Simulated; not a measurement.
System: HfTe2.

The calculation's input:

```
crystal:
  lattice:
    - [3.8886405009, 0.0, 0.0]
    - [-1.9443202505, 3.36766146, 0.0]
    - [0.0, 0.0, 6.5687985133]
  atoms:
    - { symbol: Hf, position: [0.0, 0.0, 0.0] }
    - { symbol: Te, position: [0.3333333333, 0.6666666667, 0.2727777165] }
    - { symbol: Te, position: [0.6666666667, 0.3333333333, 0.7272222835] }
basis:
  ecutwfc: 420
kpoints:
  mp_grid: { grid: [12, 12, 6] }
  band_path:
    path:
      - [[0.0, 0.0, 0.0], [0.5, 0.0, 0.0], [0.33333333, 0.33333333, 0.0], [0.0, 0.0, 0.0], [0.0, 0.0, 0.5], [0.5, 0.0, 0.5], [0.33333333, 0.33333333, 0.5], [0.0, 0.0, 0.5]]
      - [[0.5, 0.0, 0.5], [0.5, 0.0, 0.0]]
      - [[0.33333333, 0.33333333, 0.5], [0.33333333, 0.33333333, 0.0]]
    npoints: 10
hamiltonian:
  xc: pbe
  dispersion: d3bj
scf:
  occupations: { method: gaussian, width: 0.1 }
output:
  forces: true
  stress: true
  eigenvalues: true
  populations: true
  dos: { projected: true, de: 0.02 }
  bader: false
  write_density: true
  write_potential: true
  elf: true
  volumetric_format: npy
magnetization:
  noncollinear: true
  spin_orbit: true
```

Run with:

```sh
dft run input.yaml --threads 2 --pin off --max-ram 5120MiB --backend cpu --events-out ev --progress --plain --runs-dir out
```

Below, planes, directions and counts refer to the conventional cell (a = 3.89 Å, b = 3.89 Å, c = 6.57 Å, α = 90.00°, β = 90.00°, γ = 120.00°).

Space group P-3m1; a structure from a database of computed crystals, not necessarily the ambient phase.

Theory: DFT PBE+D3(BJ), spin-orbit coupling, plane waves, PAW.

What will maps of the valence pseudo-density and electron localisation function show?

Hf–Te (2.87 Å): the density is about 0.36 e/Å³ at the midpoint; the ELF peaks at about 0.70 in the valence shell of Te, 1.3 Å from its nucleus, and is about 0.55 at the midpoint.

Does the calculation give a band gap?

It has no gap at the Fermi level in this calculation.

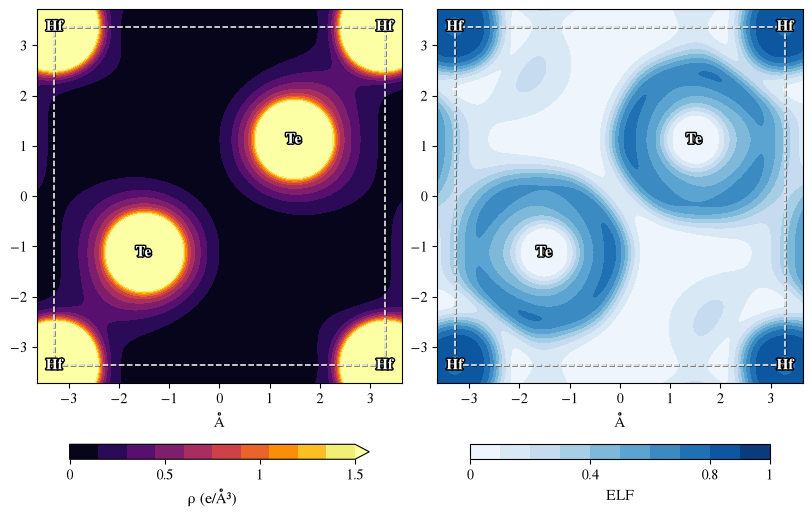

Computed valence pseudo-density and electron localisation function on the (110) plane of the conventional cell, in this order. 

In a PAW calculation such maps are meaningful between the atoms, not at the nuclei.

Timing: a run of the PBE+D3(BJ) single point with spin-orbit coupling behind this (3 atoms in its input) took 2.1 min on 2 threads of Arm Neoverse V2, with a peak memory of 1.2 GiB. The host was shared, so the time is rough. The program was a development build.
